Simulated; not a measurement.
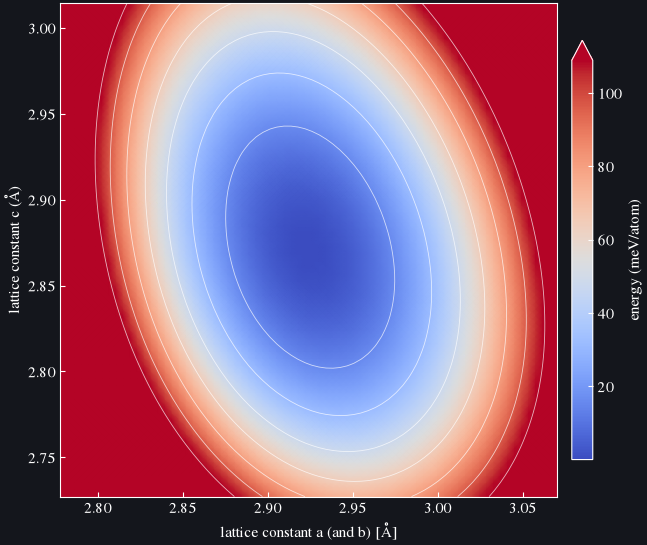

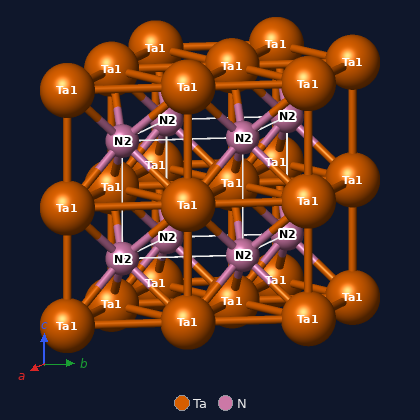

Energy landscape of TaN (P-6m2, No. 187; 2 atoms in the cell). 
- The energy is mapped over the lattice constants a and c of the conventional cell.
- First axis: lattice constant a (and b). Second axis: lattice constant c.
- Nothing is relaxed (symmetry fixes all fractional coordinates).
- The grid has 9 × 9 points.
- Points are written as (first, second).
- Energies: meV/atom, counted from the lowest grid point.
- Theory: DFT PBEsol, scalar-relativistic, plane waves, PAW. Settings: cutoff 520 eV, k-mesh 18×18×16 in the order of the run's cell vectors, gaussian smearing 0.15 eV, no spin polarisation.

In the figure: a smooth colour map with a few white contour lines, one colour for all values above the top of the scale. Between grid points the surface is interpolated. The second picture is the structure at the lowest point

Q: Summarise what can be read from the map.

A: The lowest grid point is at (2.924 Å, 2.871 Å). It is the only kind of minimum in the scanned range. The highest grid point, (2.778 Å, 2.727 Å), lies 321 meV/atom above the lowest. Round the minimum the valley is somewhat tilted: raising lattice constant a (and b) shifts the best value of lattice constant c downwards (coupling k₁₂/√(k₁₁k₂₂) about 0.3).

Grid values (meV/atom):

```csv
"lattice constant c ↓, lattice constant a (and b) →",2.778,2.814,2.851,2.888,2.924,2.961,2.997,3.034,3.070
3.014,176,116,78,62,64,84,119,168,230
2.978,161,97,57,37,37,54,87,135,195
2.942,154,87,43,20,17,32,62,108,166
2.907,156,84,37,10,4,16,45,88,144
2.871,168,91,39,9,0,9,35,75,130
2.835,189,108,51,18,5,10,33,71,123
2.799,221,135,74,36,19,21,41,76,125
2.763,265,173,107,64,43,42,58,90,137
2.727,321,223,152,105,79,74,86,115,159
```

Each point was launched as `dft run input.yaml --threads 1 --pin off --max-ram 2048MiB --backend cpu --events-out ev --progress --plain --runs-dir out`. The whole map (81 points run) took 4.6 min on 1 thread of AMD EPYC 9R45 96-Core Processor (Zen 5), on a shared host.
